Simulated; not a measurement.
System: FeO, space group R-3m (No. 166).

Input of the run:
```
crystal:
  lattice:
    - [1.5943871551, 0.9205198532, 2.5012226594]
    - [-1.5943871551, 0.9205198532, 2.5012226594]
    - [0.0, -1.8410397063, 2.5012226594]
  atoms:
    - { symbol: Fe, position: [0.0, 0.0, 0.0], spin: 3.91 }
    - { symbol: O, position: [0.5, 0.5, 0.5], spin: 0.17 }
basis:
  ecutwfc: 420
kpoints:
  mp_grid: { grid: [12, 12, 12] }
hamiltonian:
  xc: pbe
  hubbard: { sites: [{ species: Fe, l: d, u_eff: 5.3 }] }
scf:
  occupations: { method: gaussian, width: 0.02 }
output:
  eigenvalues: true
  populations: true
magnetization:
  spin_polarized: true
phonons:
  method: dfpt
  dielectric: true
  rigid_motions: translations
  eigenvectors: true
```

Launched with:
```bash
dft run input.yaml --threads 1 --pin off --max-ram 3072MiB --backend cpu --events-out ev --progress --plain --runs-dir out
```

Calculation: infrared-active and silent optical phonons at the zone centre of an insulator with atoms at rest in the given cell, intensity summed over the level, zero macroscopic field, imaginary frequencies are negative; PAW. Level: PBE+U, collinear spin. Hubbard U_eff: Fe d 5.3 eV. The state reached is ferromagnetic.

wave cutoff 420 eV; k mesh 12×12×12; occupations Gaussian; smearing width 0.02 eV; volume relative to the relaxed cell 1.02.

Predict the infrared spectrum of the zone-centre phonons.

The strongest infrared line is at 274.9 cm⁻¹, followed by 224.5 (49 % of it).

| frequency (cm⁻¹) | degeneracy | infrared ((D/Å)²/amu) |
| --- | --- | --- |
| 224.5 | 1 | 10.2 |
| 274.9 | 2 | 20.7 |

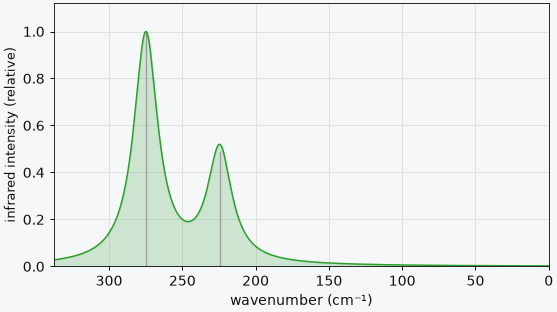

Lines are broadened by Lorentzians of 20 cm⁻¹ full width; the spectrum is scaled to its strongest line. These are zero-field (TO) frequencies; inactive modes don't show.

Limits of the calculation: another magnetic order may lie lower; magnetic order settling ended; state may not be the lowest.

The PBE+U phonon run behind this took 8.5 min (wall time) on one thread of Arm Neoverse V2, with a peak memory of 1.5 GiB. The host was shared with other jobs. The program was a development build.
